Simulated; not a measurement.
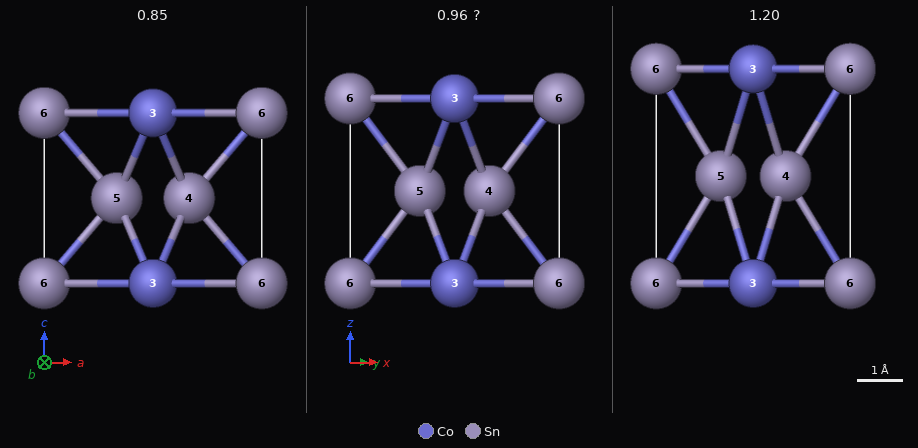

Energy scan for crystalline CoSn (P6/mmm), in which the ratio of the cell's length along z to its lengths across, counted as 1 for the reference, is changed at fixed volume (a c/a path), with the atoms kept at their fractional coordinates. x, y and z are the Cartesian axes of the input. A ball-and-stick model of the cell of the calculation, seen along the b axis.

Computed with an electronic-structure code, DFT PBE, scalar-relativistic, plane waves, PAW. Settings: plane-wave cutoff 420 eV; k-point mesh 12 × 12 × 12; occupations gaussian; smearing width 0.15 eV; no spin polarisation. Energies (free energies at the smearing named) are counted from the relaxed crystal.

```json
{"axial ratio over its reference value": "0.85", "ΔE (meV/atom)": "167.6"}
{"axial ratio over its reference value": "0.92", "ΔE (meV/atom)": "48.0"}
{"axial ratio over its reference value": "0.96", "ΔE (meV/atom)": "?"}
{"axial ratio over its reference value": "1.00", "ΔE (meV/atom)": "0.0"}
{"axial ratio over its reference value": "1.05", "ΔE (meV/atom)": "14.8"}
{"axial ratio over its reference value": "1.10", "ΔE (meV/atom)": "57.8"}
{"axial ratio over its reference value": "1.20", "ΔE (meV/atom)": "207.9"}
```

> One row is withheld. What is its energy?

A straight line between the two neighbours gives 24.0 meV/atom. A cubic through the four nearest rows (0.85, 0.92, 1.00, 1.05) gives, with Lagrange weights, (−0.0686)(167.6) + (0.5440)(48.0) + (0.6600)(0.0) + (−0.1354)(14.8) = 12.6 meV/atom. The calculation gives 12.1 meV/atom, so the cubic is 0.5 meV/atom too high and the straight line 11.9 meV/atom too high, as the curve bends upwards here.

The whole profile:

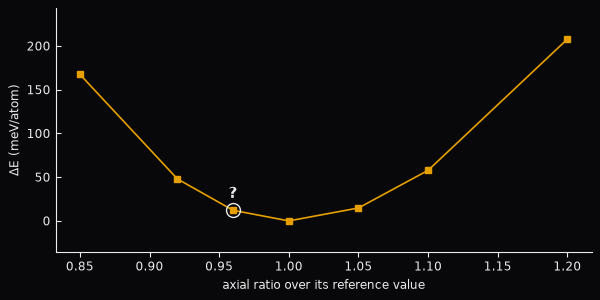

Timing: 7 of the runs behind this (PBE single point; inputs of 6 atoms) took 76 to 97 s of wall time each (median 82 s), on one thread of Intel Xeon at 2.5 GHz (Skylake/Cascade Lake). Launch command: `dft run input.yaml --threads 1 --pin off --max-ram 2560MiB --backend cpu --events-out ev --progress --plain --runs-dir out`. The hosts were shared, and the program was a development build.
